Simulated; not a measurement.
**SiC$_{24}$: single-point calculation (part 2 of 2)**

The same run, continued: SiC$_{24}$ (slab, 25 atoms in the cell); DFT PBE+D3(BJ), scalar-relativistic, plane waves, PAW, PAW set soft_1, spin-polarised; cutoff 420 eV, 6×6×1 k-mesh, Gaussian smearing of 0.05 eV, collinear spins. The structure derives from an entry of the Crystallography Open Database.

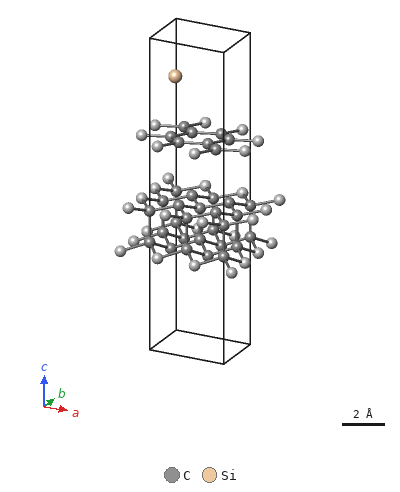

**Figure 1.** The input geometry (ball-and-stick view of the cell of the calculation, with the vacuum cut short, seen slightly off an axis; neighbours outside the cell are drawn fainter). An atom can appear more than once, as a periodic image.

```
WARN: The output density's exchange-correlation potential varies sharply where the density is thin. Do not read a vacuum level from v_tot or v_xc, or from such a field of the output density. On a cell that repeats whose density bears no net charge and no dipole along the vacuum's axis use v_es (v_loc + v_h of the components); under efield.dipole_correction with no amplitude use v_es + v_field, which holds any external_charges[].barrier, or the levels of the report's work_function block, which leave it out; under a non-zero efield.amplitude the vacuum is tilted and has no level; on a cell that repeats and bears such a dipole with no correction it is tilted too, and efield.dipole_correction with no amplitude gives each side of its ramp a level where efield: is served; in a cell that repeats whose density bears a net charge (total_charge, or a fill off its count) it is curved and has none; of a slab under crystal.periodic whose density bears no net charge use v_es, which has a level on each side, short of where the two are joined; of another it falls or rises all the way out and has none; of a slab beside external_charges read slab_vacuum_level instead, which it has where they leave it neutral. The grid or the basis barely resolves most such structure, and the values can differ between equally converged runs; as a rule a tighter scf.convergence.dr2_threshold does not remove it. Where the density itself ripples (under the LDA too) a higher basis.ecutwfc lessens it. The files hold the spikes' plane waves up to the density's cutoff. Files: v_tot_of_output_density and the like, and their columns of v_z.tsv (output.write_potential); v_xc_of_output_density and the like, and their columns of v_comp_z.tsv (output.write_potential_components). Measured: with its Gaussian average of σ = 0.25 Å subtracted twice, the exchange-correlation potential is over 0.1 eV at 662 of the grid points where the equally averaged density (valence and model cores) is under 1e-3 e/Å³, and 0.307 eV at the most among them, at an averaged density of 3.2e-8 e/Å³. The input density's (outcome.potential() and, of a run that writes arrays, v_tot and v_xc) is over 0.1 eV, so measured, at 96 points of its own thin density, 0.314 eV at the most. See output.write_potential in the manual, Limitations
SCF converged after 31 iterations
Magnetization: 1.8889 μB (50.9444 up, 49.0556 down)
Absolute magnetization: 6.6173 μB (∫|ρ↑−ρ↓|, with the PAW one-centre terms)
Spin contamination: 1.8129 ħ² per cell (⟨S²⟩ above its minimum at these occupations)
Per-site moments (μB) at R_I (Å): [(0.2523552648029813, 0.6353514648567962), (0.25257496667776, 0.6353514648567963), (0.25193970401745025, 0.6353514648567962), (0.25369694422108535, 0.6353514648567963), (-0.041115888713844445, 0.6353514648567962), (-0.04108886729142119, 0.6353514648567963), (-0.0409508156240846, 0.6353514648567962), (-0.041166057646798496, 0.6353514648567963), (0.04048600698361558, 0.6157311045361595), (0.039972541303589994, 0.6157311045361594), (0.04067255402265779, 0.6157311045361595), (0.04033324752178446, 0.6157311045361594), (-0.23350259908647222, 0.6157311045361594), (-0.2328301454242012, 0.6157311045361595), (-0.2307090868342658, 0.6157311045361594), (-0.23089385071209947, 0.6157311045361595), (0.01343266474045725, 0.5990187365335568), (-0.0004924997123966204, 0.5990187365335569), (0.0074949829809702224, 0.5990187365335569), (0.010554161788909866, 0.5990187365335572), (-0.01371218016489878, 0.5990187365335568), (-0.008572916606942134, 0.5990187365335569), (-0.0049069769579307265, 0.5990187365335569), (-0.001268009175921934, 0.5990187365335572), (0.8495984842823401, 1.2056663575702289)]
Free energy (F): -6641.994284 eV
Harris-Foulkes:  -6641.994284 eV  (|F-HF|=1.56e-8)
Internal energy: -6641.989965 eV  (E = F + TS)
E sigma→0 (E₀):  -6641.992125 eV
Entropy (-TS):   -0.004320 eV (-0.173 meV/atom)
Fermi energy:    0.871622 eV
Dipole field:    D = 0.070891 V/Å  (p = 0.196597 e·Å, saw-weighted, corrected)
Work function:   Φ+ = 3.8638 eV   Φ− = 5.4871 eV
Levels:          The Fermi level and band energies are counted from a zero that moves with the ramp; work functions are not
--- Per-component energies (eV) ---
  E_band       = -802.912146
  E_kinetic    = 2140.944146
  E_local      = -67089.966942  (includes V_loc(G=0)·N_el)
  E_nonlocal   = 582.555507
  E_hartree    = 32583.767817
  E_xc         = -1178.863692
  E_vxc        = -1430.134830  (∫ρ·V_xc dr)
  E_paw        = -2907.555637  (= ΣΔE_a)
  E_vpaw       = -182.832251  (= ΣTr[D̂ρ^β])
  E_aug_tail   = 0.000514  (compensation charges beyond the density's cutoff)
  E_efield     = 0.006968  (sawtooth field / dipole correction)
  E_vefield    = 8.974661  (∫n·V_field dr)
  E_ewald      = 29230.753630
  E_disp       = -3.632276  (pairwise vdW)
  E_smearing   = -0.004320  (= −TS)
  E_closure    = -0.000000  (closes the sum)
  Σ components = -6641.994284   (vs F -6641.994284, Δ=0.00e0)
--- Forces (eV/Å), atoms counted from 1 ---
  atom   1  C      0.00161561    -0.00358607     3.41532741
  atom   2  C     -0.00220281     0.00117763     3.40937295
  atom   3  C      0.00024735     0.00101946     3.41997065
  atom   4  C     -0.00046340     0.00024490     3.40519036
  atom   5  C      0.00119416    -0.00234222    -7.35592277
  atom   6  C      0.01192416     0.00376740    -7.37578224
  atom   7  C     -0.00407491    -0.00391290    -7.35958248
  atom   8  C     -0.00942250     0.00022132    -7.36860347
  atom   9  C     -0.00815677    -0.01416014     3.56040849
  atom  10  C     -0.00652372    -0.00350868     3.55776707
  atom  11  C      0.00051466     0.01113559     3.54564177
  atom  12  C      0.00960429     0.00054147     3.55669397
  atom  13  C     -0.00210736    -0.00425404     0.38967005
  atom  14  C     -0.00307688     0.00374633     0.38017543
  atom  15  C      0.00280187    -0.00021062     0.40606005
  atom  16  C      0.00537348     0.00421208     0.38548198
  atom  17  C      0.23754435    -0.11275777    -0.08084066
  atom  18  C      0.05330937     0.21046176     0.32454941
  atom  19  C     -0.25180579    -0.20552424    -0.02802809
  atom  20  C     -0.08203473    -0.01723373    -0.06151642
  atom  21  C      0.03627348    -0.19329022     0.41062841
  atom  22  C     -0.20192936     0.17406605     0.06776397
  atom  23  C     -0.05827296    -0.01338985    -0.05102452
  atom  24  C      0.19784238     0.13255112    -0.05266911
  atom  25  Si     0.07182809     0.03103130    -0.50069399
  max |Σ_I F_I| component: 3.82e-5 eV/Å
--- Band table (eV; the first three rows and the last of 40) ---
  k-point 0 ↑: bands = ["-20.4521", "-18.7397", "-16.6341", "-15.3084", "-15.3077", "-15.3064", "-13.8106", "-13.7761", "-13.7389", "-13.6733", "-13.6668", "-13.6544", "-12.5747", "-12.5476", "-12.5349", "-11.3046", "-11.3039", "-11.3017", "-10.5453", "-10.5435", "-10.5430", "-9.4630", "-7.4628", "-5.9561", "-5.9352", "-5.9200", "-5.8753", "-5.7658", "-5.7654", "-5.7647", "-5.6535", "-5.6525", "-5.6509", "-3.2973", "-3.2970", "-3.2964", "-2.7276", "-2.7265", "-2.4112", "-2.4112", "-2.2385", "-2.1729", "-2.0907", "-2.0101", "-0.9425", "-0.9354", "-0.9198", "-0.3112", "-0.3111", "0.4992", "0.9180", "0.9902", "1.6127", "1.6696", "1.6987", "2.1360", "2.1790", "2.3203", "2.9950", "4.3948", "5.3594", "6.0055", "6.3153", "6.3168", "6.3180", "6.4967", "7.1040", "7.1121", "7.1313", "7.6044", "7.6131", "7.6193", "7.6193", "7.7743", "7.7895", "7.8077"]
  k-point 1 ↑: bands = ["-20.2834", "-18.5814", "-16.4759", "-16.4082", "-15.5907", "-15.5896", "-14.9107", "-14.1170", "-14.0641", "-13.1896", "-13.1880", "-13.0469", "-11.9658", "-11.9566", "-11.8635", "-11.6671", "-11.6664", "-11.1614", "-9.8925", "-9.8921", "-9.3118", "-9.0344", "-7.3185", "-6.4436", "-6.4386", "-6.4117", "-6.3854", "-6.0800", "-5.8177", "-5.7774", "-5.6083", "-5.5762", "-5.5742", "-3.8373", "-3.8371", "-3.3671", "-3.2139", "-3.1473", "-3.0453", "-2.8969", "-2.7638", "-2.2841", "-2.1158", "-2.0066", "-0.9368", "-0.7717", "-0.7614", "-0.6415", "-0.5835", "0.6371", "0.7187", "1.0506", "1.5327", "1.6513", "1.6672", "2.2904", "2.4357", "2.9310", "3.0606", "4.6346", "5.7473", "6.2082", "6.4719", "6.6526", "7.0661", "7.0692", "7.1588", "7.2306", "7.5746", "7.8041", "7.8332", "8.0011", "8.0268", "8.0299", "8.1026", "8.1442"]
  k-point 2 ↑: bands = ["-19.7794", "-18.1083", "-17.8047", "-16.2468", "-16.0035", "-15.9518", "-15.9511", "-14.4942", "-14.4510", "-14.1628", "-12.6029", "-12.6022", "-11.5533", "-11.5528", "-10.8707", "-10.8622", "-9.9891", "-9.1420", "-9.0637", "-9.0632", "-8.8823", "-7.5276", "-7.4949", "-7.4044", "-7.4027", "-7.1979", "-6.9461", "-6.7325", "-5.6578", "-5.6550", "-5.6276", "-5.3282", "-5.1498", "-5.0905", "-5.0574", "-5.0572", "-4.9635", "-4.1174", "-3.7939", "-3.5658", "-2.7880", "-2.7130", "-2.4176", "-2.2867", "-1.4159", "-1.2603", "-0.4329", "-0.3663", "-0.3637", "0.1818", "0.7988", "1.1383", "1.5225", "1.5333", "1.6052", "2.7038", "2.7492", "2.8053", "4.9211", "5.1848", "6.0228", "6.5336", "6.7817", "6.8772", "7.2699", "7.4673", "7.6318", "7.8892", "8.1935", "8.2687", "8.3508", "8.3687", "8.4535", "8.5494", "8.7077", "8.8989"]
  k-point 19 ↓: bands = ["-19.0292", "-19.0284", "-17.3726", "-17.2713", "-16.1656", "-16.1654", "-15.1793", "-15.1780", "-14.6179", "-14.5969", "-12.5612", "-12.5602", "-10.9865", "-10.9857", "-10.0824", "-10.0719", "-9.2955", "-9.2946", "-8.4972", "-8.4935", "-8.3406", "-8.3264", "-7.2372", "-7.2310", "-7.1769", "-7.1758", "-7.0110", "-6.9899", "-6.0105", "-6.0100", "-5.9660", "-5.6914", "-5.6895", "-5.2317", "-4.7180", "-4.7168", "-4.6772", "-4.5848", "-4.5247", "-4.5211", "-4.2577", "-2.4531", "-2.3498", "-1.9501", "-1.9479", "-0.5897", "-0.5842", "-0.0531", "-0.0526", "1.4363", "1.5945", "1.5994", "1.9188", "2.1041", "2.1582", "2.4675", "3.0530", "3.0969", "6.3157", "6.3487", "6.9579", "6.9750", "7.0159", "7.1716", "7.2581", "7.6495", "7.7763", "7.8825", "7.9780", "8.1061", "8.3122", "8.4760", "8.4969", "8.5103", "8.7937", "9.0471"]
--- Löwdin populations: 25 sites ---
  site symbol       q [e]    m [muB]
     0      C      3.9648     0.6097
     1      C      3.9649     0.6105
     2      C      3.9640     0.6095
     3      C      3.9651     0.6135
     4      C      3.9927    -0.1072
     5      C      3.9928    -0.1069
     6      C      3.9928    -0.1071
     7      C      3.9928    -0.1072
     8      C      3.9778     0.1006
     9      C      3.9779     0.0999
    10      C      3.9776     0.1009
    11      C      3.9779     0.1006
    12      C      3.9707    -0.5751
    13      C      3.9720    -0.5757
    14      C      3.9733    -0.5679
    15      C      3.9717    -0.5687
    16      C      3.9622     0.0352
    17      C      3.9696     0.0034
    18      C      3.9589     0.0202
    19      C      3.9586     0.0267
    20      C      3.9724    -0.0286
    21      C      3.9633    -0.0185
    22      C      3.9597    -0.0123
    23      C      3.9667    -0.0013
    24     Si      3.9390     1.7376
  spilling = 0.007207 (of n_electrons = 100.000000)
```

File populations.tsv
```
# site	symbol	l	j	q_up	q_dn
# orbitals = lowdin
# n_electrons = 100.000000
# spilling = 0.007207
0	C	0_2S	-	0.578565	0.487942
0	C	1_2P	-	1.708698	1.189582
1	C	0_2S	-	0.578602	0.487900
1	C	1_2P	-	1.709063	1.189304
2	C	0_2S	-	0.578815	0.487853
2	C	1_2P	-	1.707953	1.189379
3	C	0_2S	-	0.578756	0.487634
3	C	1_2P	-	1.710551	1.188156
4	C	0_2S	-	0.469943	0.491778
4	C	1_2P	-	1.472783	1.558183
5	C	0_2S	-	0.470083	0.491742
5	C	1_2P	-	1.472872	1.558110
6	C	0_2S	-	0.469960	0.491776
6	C	1_2P	-	1.472923	1.558173
7	C	0_2S	-	0.470005	0.491767
7	C	1_2P	-	1.472770	1.558242
8	C	0_2S	-	0.466460	0.449687
8	C	1_2P	-	1.572756	1.488941
9	C	0_2S	-	0.466464	0.449758
9	C	1_2P	-	1.572441	1.489218
10	C	0_2S	-	0.466462	0.449648
10	C	1_2P	-	1.572816	1.488679
11	C	0_2S	-	0.466498	0.449695
11	C	1_2P	-	1.572753	1.488944
12	C	0_2S	-	0.470922	0.521454
12	C	1_2P	-	1.226910	1.751447
13	C	0_2S	-	0.471117	0.521533
13	C	1_2P	-	1.227011	1.752306
14	C	0_2S	-	0.471280	0.521119
14	C	1_2P	-	1.231440	1.749493
15	C	0_2S	-	0.471258	0.521074
15	C	1_2P	-	1.230266	1.749131
16	C	0_2S	-	0.460389	0.458484
16	C	1_2P	-	1.538283	1.505013
17	C	0_2S	-	0.461941	0.461462
17	C	1_2P	-	1.524557	1.521594
18	C	0_2S	-	0.461039	0.459607
18	C	1_2P	-	1.528525	1.509731
19	C	0_2S	-	0.461027	0.459473
19	C	1_2P	-	1.531637	1.506442
20	C	0_2S	-	0.460346	0.461797
20	C	1_2P	-	1.511554	1.538666
21	C	0_2S	-	0.459495	0.460387
21	C	1_2P	-	1.512886	1.530544
22	C	0_2S	-	0.459488	0.460167
22	C	1_2P	-	1.514221	1.525859
23	C	0_2S	-	0.458800	0.459040
23	C	1_2P	-	1.523901	1.525002
24	Si	0_3S	-	0.994458	0.988689
24	Si	1_3P	-	1.843881	0.112018
```

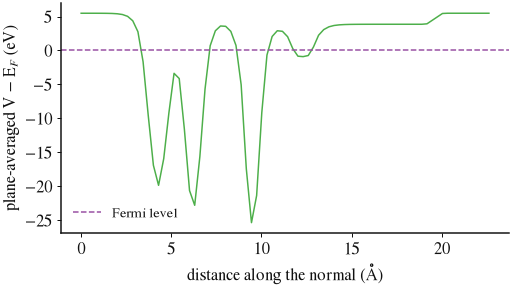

**Figure 2.** Plane average of the electrostatic potential energy of an electron across the cell, from the Fermi level. The vacuum level lies 3.86 eV above the Fermi level on the upper side and 5.49 eV on the lower.

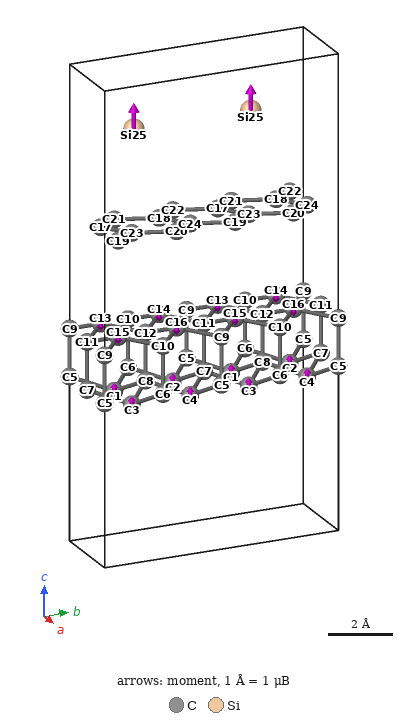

**Figure 3.** Magnetic moments of the sites as pink arrows (ball-and-stick view of the 1 × 2 repeat of the cell, with the vacuum cut short, seen slightly off an axis; atoms are numbered from 1 in the order of the input); small moments hardly show. The run is collinear, so the axis drawn is arbitrary. Site moments: Si25 (0.85 μB); C1, C2, C3, C4 (0.25 μB); C13, C14, C15, C16 (−0.23 μB). They are counted near the atoms and needn't add up to the moment of the cell.

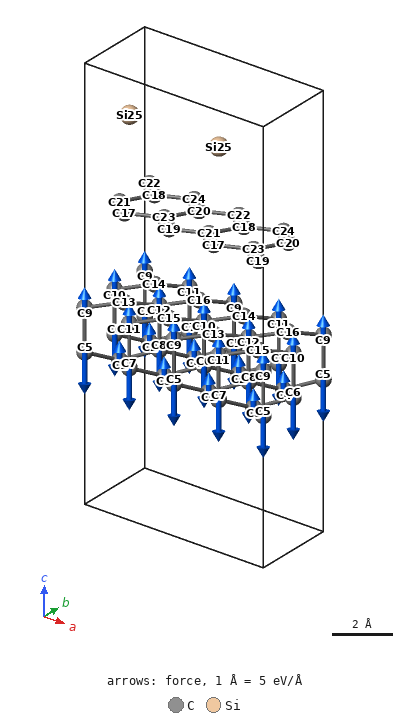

**Figure 4.** Forces on the atoms as blue arrows (ball-and-stick view of the 2 × 1 repeat of the cell, with the vacuum cut short, seen slightly off an axis; atoms are numbered from 1 in the order of the input); the smallest are left out. The largest act on C6 (7.38 eV/Å); C8 (7.37 eV/Å); C5, C7 (7.36 eV/Å); C9, C10, C12 (3.56 eV/Å), among others. The geometry is not a stationary point of this energy.

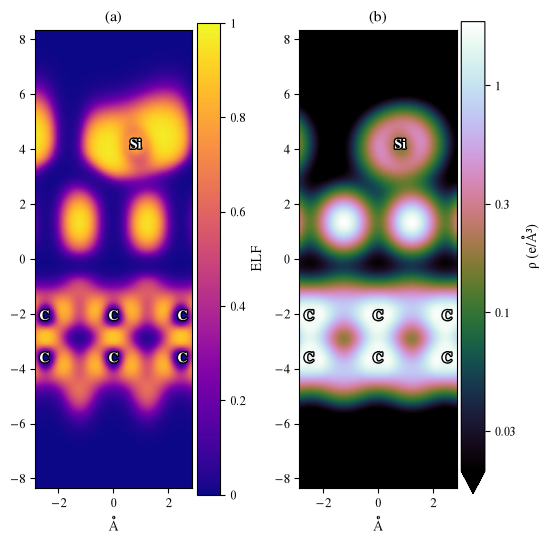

**Figure 5.** (a) electron localisation function; (b) valence pseudo-density on the (010) plane of the calculation cell, a cut from vacuum to vacuum. The section cuts through C and Si sites. C–C (1.54 Å): ρ at the midpoint is about 1.5 e/Å³; the ELF peaks at about 0.90 between the atoms, as expected for localised, shared-pair bonding. The density dies away to nearly zero in the vacuum. In a PAW calculation such maps are meaningful between the atoms, not at the nuclei.

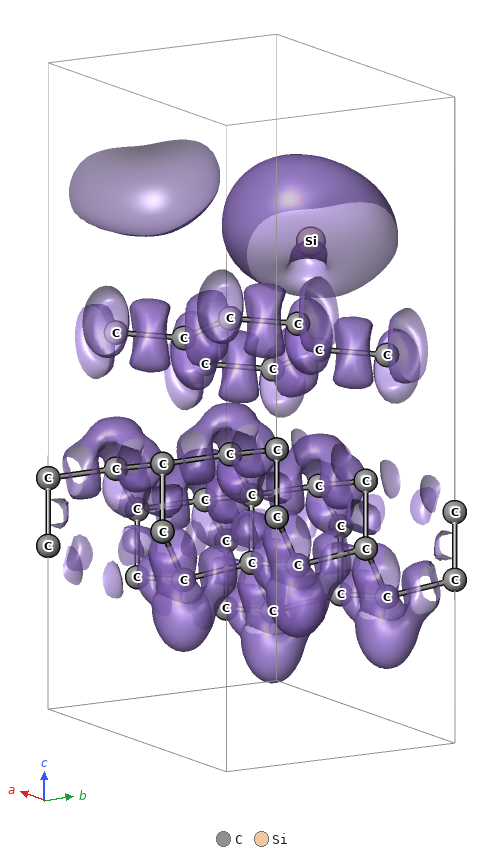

**Figure 6.** Isosurface of the ELF at 0.7 (purple), seen at an oblique angle. Core shells and regions of very low density are left out. Sticks mark near contacts. Profiles from the grid: C–C (1.45 Å): the ELF peaks at about 0.95 between the atoms (a shared electron pair).

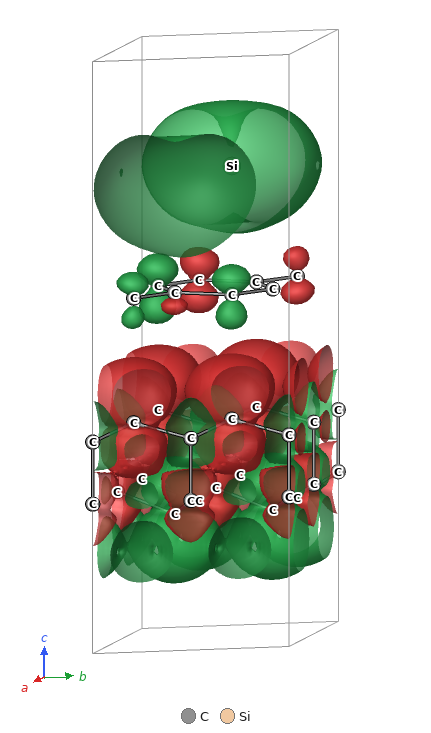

**Figure 7.** Isosurfaces of the magnetisation density (up minus down) at +0.01 (green) and −0.01 e/Å³ (red), seen slightly off an axis. Sticks mark near contacts. The largest spin moments sit on Si: +0.8 μB in one cell of 25 atoms: a single local moment. The cell of the calculation (25 atoms) carries 1.9 μB net.

Key numbers

```json
{"quantity": "outcome", "value": "converged"}
{"quantity": "electrons treated", "value": "100"}
{"quantity": "free energy", "value": "−6641.9943 eV"}
{"quantity": "work function, top face", "value": "3.86 eV"}
{"quantity": "work function, bottom face", "value": "5.49 eV"}
{"quantity": "Fermi energy", "value": "0.872 eV"}
{"quantity": "gap on the k-point mesh", "value": "none (metallic)"}
{"quantity": "net moment of the cell", "value": "1.89 μB"}
{"quantity": "integrated absolute moment", "value": "6.62 μB"}
{"quantity": "work function (upper face)", "value": "3.86 eV"}
{"quantity": "largest force (length of the vector)", "value": "7.376 eV/Å"}
{"quantity": "hardware", "value": "2 threads of Arm Neoverse V2, 24 GiB of memory available, shared host"}
{"quantity": "wall time", "value": "3.6 min (CPU time 7 min)"}
{"quantity": "peak memory", "value": "1.5 GiB"}
```

Warnings of the run: the exchange-correlation potential is rough where the density is thin.
